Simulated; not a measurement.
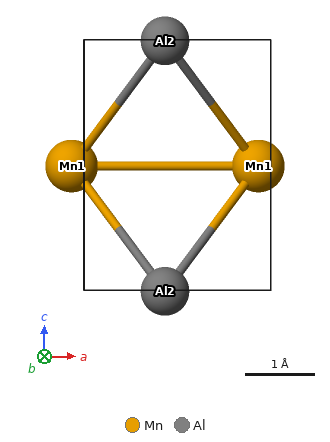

Figure 1. The structure as given in the input (ball-and-stick view of the cell of the calculation, along the b axis; atoms are numbered from 1 in the order of the input).

Run report: MnAl, single-point calculation

- system: MnAl (2 atoms in the cell)
- method: DFT PBE, scalar-relativistic, plane waves, PAW, spin-polarised

The structure derives from a Materials Project entry. It belongs to a series of runs on one base structure; here: input drawn at random. Figures and captions count atoms from 1; the log counts them from 0 in places.

What the program printed
```
Engine: dft, x86_64-unknown-linux-gnu
Pseudopotentials: kind: paw
Pseudopotential: Mn, paw, valence charge 15, recommended cutoff 420 eV (normal), Mn.paw
Pseudopotential: Al, paw, valence charge 3, recommended cutoff 420 eV (normal), Al.paw
Functional definition: PBE
  parameter kappa = 0.804
  parameter beta = 0.06672455060314922
  exchange = pbe_x(kappa = kappa, mu = beta*pi^2/3)
  correlation = pbe_c(beta = beta)
Crystal: 2 atoms, lattice volume = 26.820 Å³
Basis set: ecut = 420 eV, 537 PW (Γ), exchange–correlation on 40×40×50 points (8 copies of the dense FFT grid, shifted against one another)
Bands: 15, of which v1, the nominal top of the filled ones, is band 9 counted from 1 (8 counted from 0)
Symmetry: 16 space group operations
Space group: P4/mmm (ITA 123), of the structure as read, at distance tolerance 3.0e-5 Å
Magnetic group: BNS 123.339 (UNI 999), of the structure as read, at distance tolerance 3.0e-5 Å
k-points: 30 of 144
Non-local potential: Mn, projectors of the file, l = 0: 3, l = 1: 2, l = 2: 3, l = 3: 1
Non-local potential: Al, projectors of the file, l = 0: 2, l = 1: 2, l = 2: 1
PAW form: soft (Blöchl's): semilocal exchange-correlation on the pseudo side does not see the compensation charge
PAW one-centre angular grid: Mn, 590 points (default); XC on 64 Gauss nodes
PAW one-centre angular grid: Al, 110 points (default); XC on 64 Gauss nodes
Initial density: superposition of atomic densities (chi_scale 0.1, normalization cell)
Starting moments: Σ|m| = 2.62 μB on 1 of 2 sites
Initial wavefunctions: pseudopotential atomic-orbital guess
Functional: x = pbe(κ = 0.804, μ = 0.2195149727645171), c = pbe(β = 0.06672455060314922)
iter 1 solved again at ethr=2.82e-3 eV; its pass at ethr=3.10e-3 eV (dr2=5.08e-1 eV) is discarded
SCF iter   1: F=—  HF=-4436.804340 eV  |F-HF|=—  |Δ(HF+E_count)|=         —  Δρ=2.78e-2 (↑2.29e-2 ↓2.78e-2)  dr2=5.07e-1  dr2_m=1.02e-1  M=2.306 μB ∫|m|=2.473 μB  β_m=0.30  ethr=2.82e-3  ⟨swp⟩=1.0  Hψ=5401  notcnv=0
preconditioner: auto → none  [metal: Δε(μ)=0.040 eV  Ē_g=8.406 eV  σ=0.100 eV  W_gap=0.22  n_scr=6 (ndim 8)  ℏωp=22.7 eV  f_vac=0.000  D(μ)=1.71/eV (n_scr^D=18)  sad-step TF]
SCF iter   2: F=—  HF=-4436.849354 eV  |F-HF|=—  |Δ(HF+E_count)|=   4.50e-2  Δρ=1.93e-2 (↑1.93e-2 ↓1.92e-2)  dr2=2.77e-1  dr2_m=5.68e-2  M=2.310 μB ∫|m|=2.493 μB  β_m=1.00  ethr=2.82e-3  ⟨swp⟩=2.0  Hψ=1251  notcnv=0
SCF iter   3: F=—  HF=-4436.843939 eV  |F-HF|=—  |Δ(HF+E_count)|=   5.42e-3  Δρ=1.02e-2 (↑1.02e-2 ↓6.18e-3)  dr2=9.74e-2  dr2_m=2.35e-3  M=2.276 μB ∫|m|=2.547 μB  β_m=1.00  ethr=1.54e-3  ⟨swp⟩=2.4  Hψ=1605  notcnv=0
SCF iter   4: F=—  HF=-4436.830728 eV  |F-HF|=—  |Δ(HF+E_count)|=   1.32e-2  Δρ=2.43e-3 (↑2.43e-3 ↓2.36e-3)  dr2=1.00e-3  dr2_m=9.60e-4  M=2.298 μB ∫|m|=2.576 μB  β_m=1.00  ethr=5.41e-4  ⟨swp⟩=2.0  Hψ=1587  notcnv=0  defer=67
SCF iter   5: F=—  HF=-4436.836245 eV  |F-HF|=—  |Δ(HF+E_count)|=   5.52e-3  Δρ=1.46e-3 (↑9.63e-4 ↓1.46e-3)  dr2=6.80e-4  dr2_m=1.70e-4  M=2.318 μB ∫|m|=2.591 μB  β_m=1.00  ethr=5.58e-6  ⟨swp⟩=2.0  Hψ=1525  notcnv=0  defer=67
SCF iter   6: F=—  HF=-4436.840922 eV  |F-HF|=—  |Δ(HF+E_count)|=   4.68e-3  Δρ=8.34e-4 (↑4.38e-4 ↓8.34e-4)  dr2=2.22e-4  dr2_m=4.84e-5  M=2.329 μB ∫|m|=2.597 μB  β_m=0.30  ethr=3.78e-6  ⟨swp⟩=2.1  Hψ=1489  notcnv=0  defer=67
Mixer restart at iter 6: flushing history
spin-set hold released at iteration 6 (site moments contracting): the magnetisation degrees of freedom join the quasi-Newton model from the next iteration; the mixer history was flushed
SCF iter   7: F=—  HF=-4436.843909 eV  |F-HF|=—  |Δ(HF+E_count)|=   2.99e-3  Δρ=5.01e-4 (↑5.01e-4 ↓4.57e-4)  dr2=2.13e-5  dr2_m=4.42e-5  M=2.330 μB ∫|m|=2.598 μB  β_m=0.64  ethr=1.23e-6  ⟨swp⟩=2.6  Hψ=1249  notcnv=0  defer=67
SCF iter   8: F=—  HF=-4436.848704 eV  |F-HF|=—  |Δ(HF+E_count)|=   4.80e-3  Δρ=3.30e-3 (↑3.23e-3 ↓3.30e-3)  dr2=1.08e-2  dr2_m=6.64e-5  M=2.350 μB ∫|m|=2.606 μB  β_m=0.64  ethr=1.18e-7  ⟨swp⟩=3.0  Hψ=1819  notcnv=0  defer=67
SCF iter   9: F=—  HF=-4436.847192 eV  |F-HF|=—  |Δ(HF+E_count)|=   1.51e-3  Δρ=3.05e-4 (↑2.55e-4 ↓3.05e-4)  dr2=3.43e-6  dr2_m=1.84e-5  M=2.342 μB ∫|m|=2.603 μB  β_m=0.82  ethr=1.18e-7  ⟨swp⟩=3.0  Hψ=1779  notcnv=0  defer=67
SCF iter  10: F=—  HF=-4436.847204 eV  |F-HF|=—  |Δ(HF+E_count)|=   1.19e-5  Δρ=1.19e-4 (↑1.00e-4 ↓1.19e-4)  dr2=2.45e-7  dr2_m=2.90e-6  M=2.345 μB ∫|m|=2.605 μB  β_m=0.91  ethr=1.90e-8  ⟨swp⟩=2.0  Hψ=1396  notcnv=0  defer=68
SCF iter  11: F=—  HF=-4436.847206 eV  |F-HF|=—  |Δ(HF+E_count)|=   2.05e-6  Δρ=6.28e-5 (↑6.28e-5 ↓1.47e-5)  dr2=6.46e-7  dr2_m=3.00e-7  M=2.346 μB ∫|m|=2.607 μB  β_m=0.95  ethr=5.56e-10  ⟨swp⟩=7.5  Hψ=4389  notcnv=0
SCF iter  12: F=—  HF=-4436.847206 eV  |F-HF|=—  |Δ(HF+E_count)|=   7.69e-8  Δρ=1.66e-5 (↑1.42e-5 ↓1.66e-5)  dr2=2.69e-7  dr2_m=2.24e-8  M=2.347 μB ∫|m|=2.607 μB  β_m=0.82  ethr=1.36e-9  ⟨swp⟩=2.0  Hψ=1364  notcnv=0
SCF iter  13: F=-4436.847206 eV  HF=-4436.847206 eV  |F-HF|=1.42e-8  |Δ(HF+E_count)|=   1.02e-7  Δρ=5.44e-6 (↑3.44e-6 ↓5.44e-6)  dr2=1.75e-8  dr2_m=8.05e-10  M=2.347 μB ∫|m|=2.607 μB  ethr=5.56e-10  ⟨swp⟩=3.5  Hψ=3381  notcnv=0
SCF 1 converged in 13 iterations: F = -4436.847206 eV  dr2 = 1.75e-8
  greatest PAW one-centre occupation: 1.001 electrons in one spin orbital (limit 2), on the Mn atom at site 0 (counted from 0), in its partial waves of l = 1
```

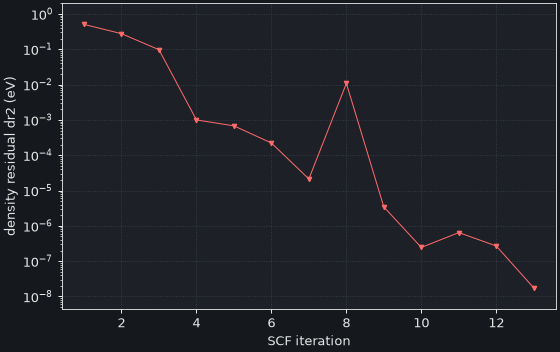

Figure 2. Convergence of the self-consistent field: density residual dr2 against the SCF iteration. The residual falls unevenly and jumps up by a factor of two or more 2 times on the way down.

```
SCF converged after 13 iterations
Magnetization: 2.3470 μB (10.1735 up, 7.8265 down)
Absolute magnetization: 2.6071 μB (∫|ρ↑−ρ↓|, with the PAW one-centre terms)
Spin contamination: 0.0715 ħ² per cell (⟨S²⟩ above its minimum at these occupations)
Per-site moments (μB) at R_I (Å): [(2.3824181989638546, 1.0912273639674683), (-0.08213754949695666, 1.0912273639674683)]
Free energy (F): -4436.847206 eV
Harris-Foulkes:  -4436.847206 eV  (|F-HF|=1.42e-8)
Internal energy: -4436.837827 eV  (E = F + TS)
E sigma→0 (E₀):  -4436.842516 eV
Entropy (-TS):   -0.009378 eV (-4.689 meV/atom)
Fermi energy:    12.750843 eV
--- Per-component energies (eV) ---
  E_band       = -240.544313
  E_kinetic    = 330.881429
  E_local      = -2370.409877  (includes V_loc(G=0)·N_el)
  E_nonlocal   = 252.963697
  E_hartree    = 1013.276690
  E_xc         = -154.522334
  E_vxc        = -175.921131  (∫ρ·V_xc dr)
  E_paw        = -1768.815045  (= ΣΔE_a)
  E_vpaw       = -304.620231  (= ΣTr[D̂ρ^β])
  E_aug_tail   = -0.000010  (compensation charges beyond the density's cutoff)
  E_ewald      = -1740.212377
  E_smearing   = -0.009378  (= −TS)
  E_closure    = -0.000000  (closes the sum)
  Σ components = -4436.847206   (vs F -4436.847206, Δ=0.00e0)
--- Forces (eV/Å), atoms counted from 1 ---
  atom   1  Mn     0.00000000     0.00000000     0.00000000
  atom   2  Al     0.00000000     0.00000000     0.00000000
  max |Σ_I F_I| component: 7.03e-24 eV/Å
--- Stress (GPa, compression-positive) ---
        0.192872       0.000000       0.000000
        0.000000       0.192872       0.000000
        0.000000       0.000000      -4.423547
  P = ⅓ Tr σ = -1.3459 GPa (-13.459 kbar)
--- Band table (eV; the first three rows and the last of 60) ---
  k-point 0 ↑: bands = ["-67.2191", "-36.1181", "-35.8175", "-35.8175", "2.5795", "9.4415", "10.1946", "11.8573", "11.8573", "12.3162", "12.9291", "18.1684", "21.5203", "21.5203", "22.1043"]
  k-point 1 ↑: bands = ["-67.2189", "-36.1215", "-35.8174", "-35.8174", "3.2860", "8.3551", "10.2714", "11.6209", "11.7422", "11.7422", "12.3226", "21.3749", "21.7089", "22.4186", "22.4186"]
  k-point 2 ↑: bands = ["-67.2188", "-36.1249", "-35.8172", "-35.8172", "4.7254", "6.2672", "10.3509", "11.2924", "11.6331", "11.6331", "12.3289", "21.3285", "24.3710", "24.3710", "24.4840"]
  k-point 29 ↓: bands = ["-64.6058", "-33.4964", "-33.4744", "-33.4744", "10.2265", "10.2265", "10.3820", "14.3278", "15.1878", "15.2889", "15.8303", "16.3134", "16.3134", "17.8102", "17.8102"]
--- Löwdin populations: 2 sites ---
  site symbol       q [e]    m [muB]
     0     Mn     14.5184     2.5302
     1     Al      3.3471    -0.1933
  spilling = 0.007472 (of n_electrons = 18.000000)
```

File populations.tsv
```
# site	symbol	l	j	q_up	q_dn
# orbitals = lowdin
# n_electrons = 18.000000
# spilling = 0.007472
0	Mn	0_3S	-	0.997674	0.997891
0	Mn	0_4S	-	0.259365	0.239735
0	Mn	1_3P	-	2.995909	2.995673
0	Mn	2_3D	-	4.271388	1.760795
1	Al	0_3S	-	0.438952	0.487675
1	Al	1_3P	-	1.137964	1.282493
```

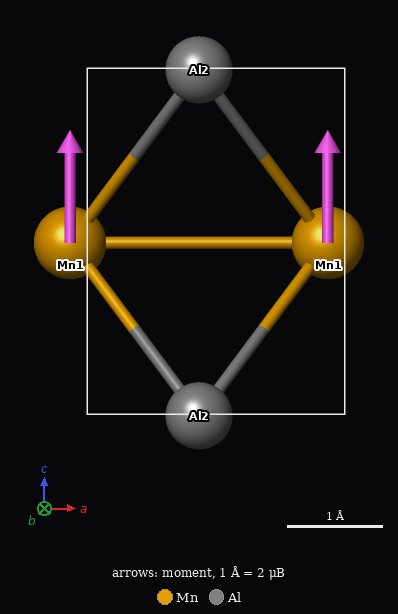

Figure 3. Magnetic moments of the sites as pink arrows (ball-and-stick view of the cell of the calculation, along the b axis; atoms are numbered from 1 in the order of the input); small moments hardly show. The run is collinear, so the axis drawn is arbitrary. Site moments: Mn1 (2.38 μB); Al2 (−0.08 μB). They are counted near the atoms and needn't add up to the moment of the cell.

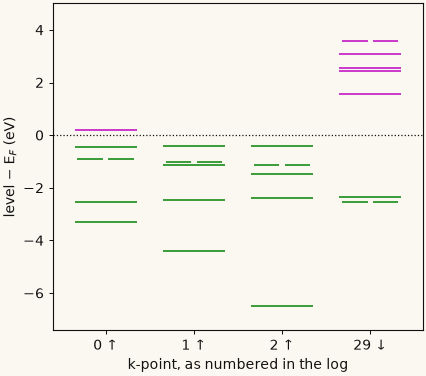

Figure 4. Kohn–Sham levels near the Fermi level (dotted) at the few k-points that the log prints; levels within 0.02 eV of each other stand side by side. The system is metallic on the full mesh.

This output came from the following input.

The input
```yaml
crystal:
  lattice:
    - [2.7137062549, 0.0, 0.0]
    - [0.0, 2.7137062549, 0.0]
    - [0.0, 0.0, 3.64199868]
  atoms:
    - { symbol: Mn, position: [0.934, 0.621, 1.496], spin: 2.62 }
    - { symbol: Al, position: [0.434, 0.121, 0.996] }
basis:
  ecutwfc: 420
kpoints:
  mp_grid: { grid: [6, 6, 4] }
hamiltonian:
  xc: pbe
scf:
  occupations: { method: gaussian, width: 0.1 }
  lower_state_search: "off"
output:
  forces: true
  stress: true
  eigenvalues: true
  populations: true
magnetization:
  spin_polarized: true
```

Launched with:
```bash
dft run input.yaml --threads 1 --pin off --max-ram 1331MiB --backend cpu --events-out ev --progress --plain --runs-dir out
```

Results in brief

```tsv
quantity	value
outcome	converged
space group (tolerance 0.01 Å)	P4/mmm (123)
electrons treated	18
free energy	−4436.8472 eV
Fermi energy	12.751 eV
gap on the k-point mesh	none (metallic)
net moment of the cell	2.35 μB
integrated absolute moment	2.61 μB
pressure	−1.35 GPa
largest force (length of the vector)	under 0.001 eV/Å
hardware	1 thread of an x86-64 CPU, shared host
wall time	11 s (CPU time 5.8 s; the host was busy)
peak memory	0.3 GiB
```
